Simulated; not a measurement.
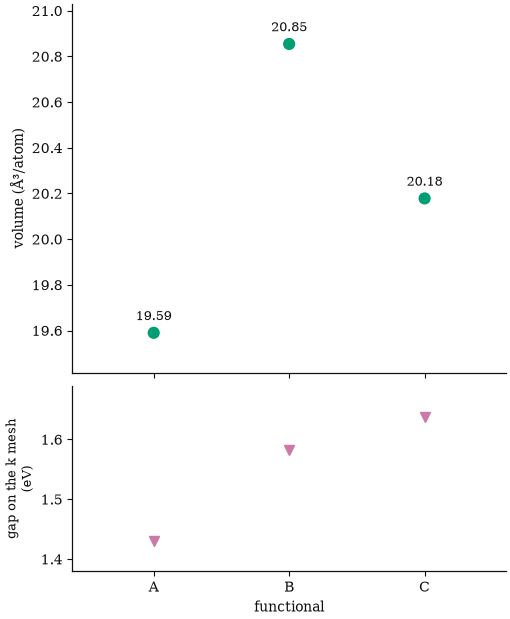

The picture above shows the volume by functional, with the gap on the k mesh below, for GaP, space group F-43m (No. 216). The labels are replaced by letters. In alphabetical order the cases are: LDA; PBE; PBE+D3(BJ).

The cell holds 2 atoms.

Calculation: volume and cell lengths of one structure relaxed by several density functionals; plane waves with PAW datasets, Γ-centred k mesh. All runs: no spin polarisation.

- occupations: Gaussian
- smearing width: 0.02 eV

The space group named is that of the starting cell.

Question: Which letter stands for which functional?

Answer: A: LDA (19.6 Å³/atom); B: PBE (20.9 Å³/atom); C: PBE+D3(BJ) (20.2 Å³/atom).

Cost: 3 of the runs behind this (inputs of 2 atoms) needed 6.5 to 10 s of wall time each, on one thread of Arm Neoverse V1 or Arm Neoverse V2. The hosts were shared, and the program was a development build.
